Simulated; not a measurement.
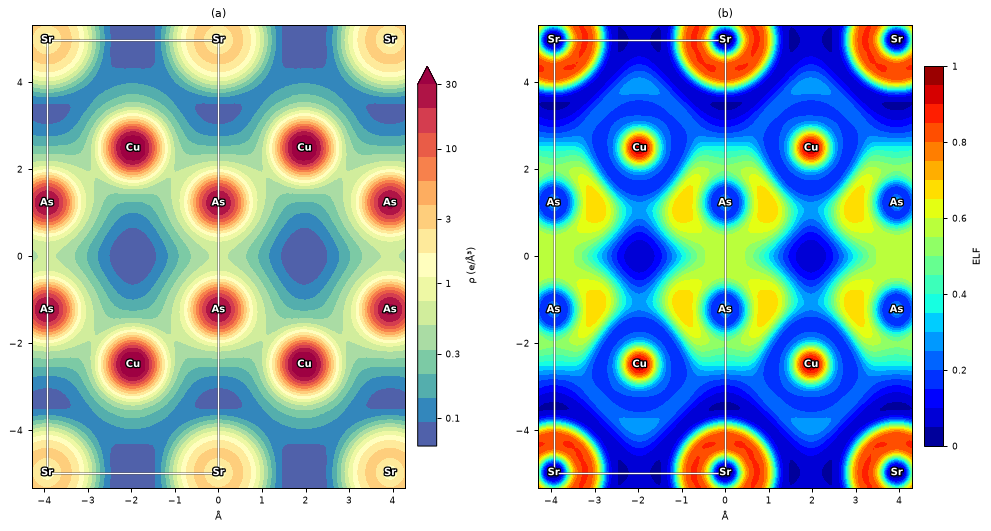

Figure 1: SrCu$_{2}$As$_{2}$. (a) valence electron density; (b) ELF on the (100) plane of the conventional cell.

Space group I4/mmm; a structure from a database of computed crystals, not necessarily the ambient phase; computed pressure about 20 GPa in this cell.

Computed with Kohn-Sham DFT of a periodic cell, PBEsol, built-in PAW.

Core electrons are frozen (PAW), and the valence fields are smoothed inside the atomic spheres.

### What do the fields say about this system?

The section cuts through Sr, As and Cu sites.
Cu–As (2.34 Å): ρ at the midpoint is about 0.5 e/Å³; the ELF is about 0.40 at the midpoint.
As–As (2.46 Å): ρ is about 0.51 e/Å³ halfway; the ELF reaches about 0.60 near the midpoint.
Sr–Cu (3.17 Å): ρ is about 0.12 e/Å³ halfway; the ELF is about 0.10 at the midpoint: no localised pair shows between them.
Between the atoms the lowest density in this plane is 0.06 e/Å³.
The features right at Sr and Cu lie inside the PAW spheres, where the map follows smoothed inner orbitals and isn't to be read closely.

Time and hardware: the PBEsol cell relaxation behind this (5 atoms in its input) took 63 s (wall time) on 2 threads of Arm Neoverse V1, with a peak memory of 0.55 GiB. The host was shared with other jobs. The program was a development build.
